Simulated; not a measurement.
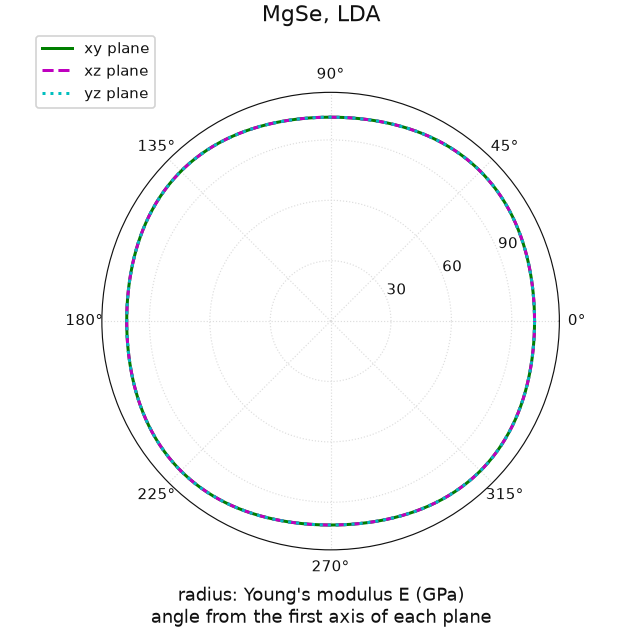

The picture above shows the Young's modulus as a function of direction in the xy, xz and yz planes for MgSe, space group Fm-3m (No. 225).

Starting cell:
```
CELL_PARAMETERS angstrom
0.00000 2.72550 2.72550
2.72550 0.00000 2.72550
2.72550 2.72550 0.00000
ATOMIC_POSITIONS crystal
Se 0.50000 0.50000 0.50000
Mg 0.00000 0.00000 0.00000
```

How it was computed, with an electronic-structure code: plane-wave DFT, no spin polarisation; elastic constants in Voigt order on the axes of the given cell. Level: LDA.

k mesh 6×6×6; occupations fixed; potentials built-in PAW; wave cutoff 420 eV; density cutoff 1680 eV; program settings xc grid level 1.

This calculation gives: bulk modulus 60.3 GPa, shear modulus 43.1 GPa, least Young's modulus over all directions 101.3 GPa and largest 106.6 GPa.

Now Se is replaced by S on all its sites, which gives MgS in the same structure (cell of 17.61 Å³/atom against 20.25). How do these quantities change?

The bulk modulus rises from 60.3 to 69.6 GPa (+15 %), the shear modulus rises from 43.1 to 51.6 GPa (+20 %), the least Young's modulus over all directions rises from 101.3 to 115.9 GPa (+14 %) and the largest rises from 106.6 to 129.7 GPa (+22 %).

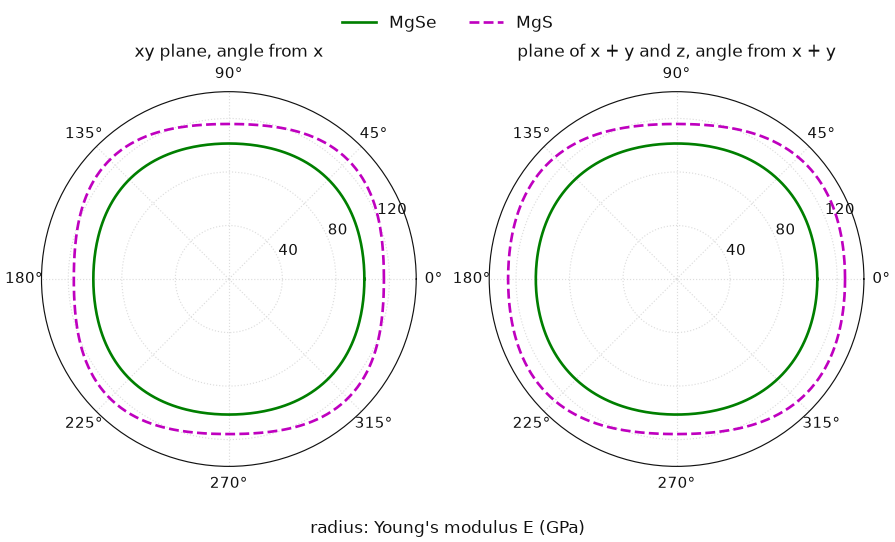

The two results together.

For MgS, limits of the calculation: cell stressed by over 3 GPa.

Time and hardware: of two timed runs behind this (LDA elastic-constant; inputs of 2 atoms), the shorter took 1.2 s of wall time and the longer 3.3 s, on 2 threads of AMD EPYC 9R45 (Zen 5) or Arm Neoverse V1. Launch command: `dft run input.yaml --threads 2 --pin off --max-ram 5632MiB --backend cpu --events-out ev --progress --plain --runs-dir out`. The hosts were shared with other jobs. The program was a development build.
